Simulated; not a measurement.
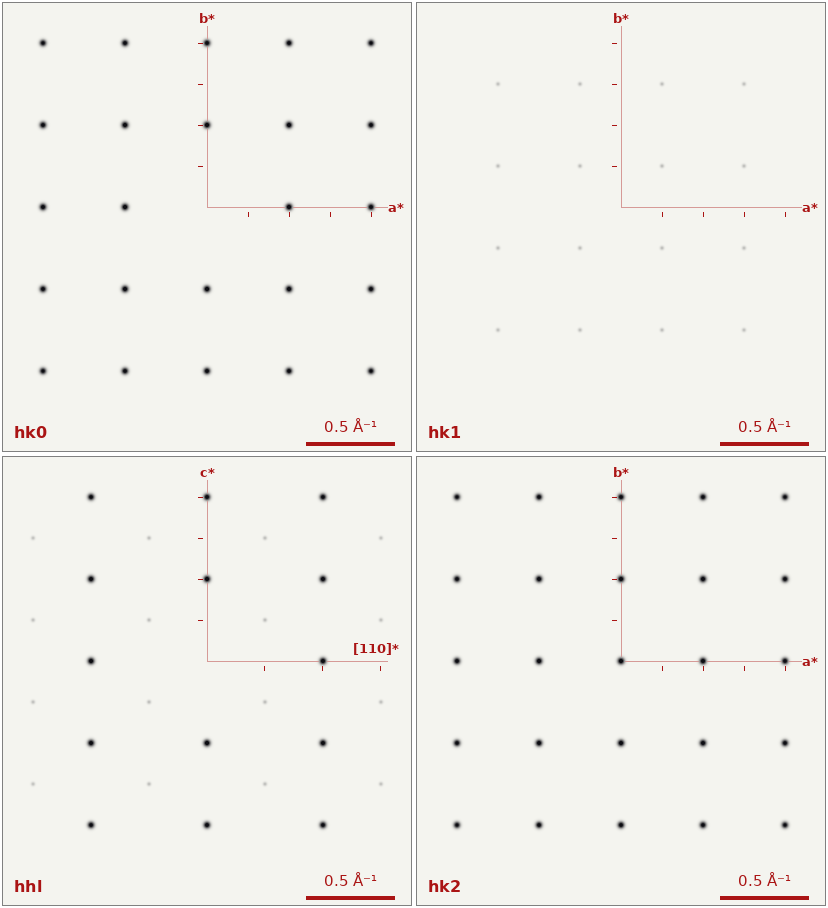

Simulated precession-type sections (neutrons; kinematic intensities, B = 0.5 Å²). The ticks mark integer indices of the conventional cell.

The compound is MgO. Structure: the input geometry of an electronic-structure calculation (not necessarily at equilibrium).

Question: Read the reciprocal cell and give the direct cell.

Answer: a* = 0.234, b* = 0.234, c* = 0.234 Å⁻¹; the cell is cubic with a = 4.27 Å.

Question: List the systematic absences.

Answer: Reflections are present only under these conditions. hkl: h + k = 2n, h + l = 2n; hk0: h = 2n, k = 2n; hhl: h + l = 2n; h00: h = 2n. The lattice is face-centred (F).

Question: Which space groups fit?

Answer: The intensities have Laue symmetry m-3m (the hk0 layer shows 4mm, hk1 shows 4mm). With these conditions the candidates are F432 (No. 209), F-43m (No. 216), Fm-3m (No. 225). Diffraction geometry alone does not choose among them; the structure has Fm-3m.

The calculation behind this (2 atoms in its input) took 1.1 s (wall time) on 2 threads of Arm Neoverse V1, with a peak memory of 0.31 GiB. The host was shared, so the time is rough. The program was a development build.
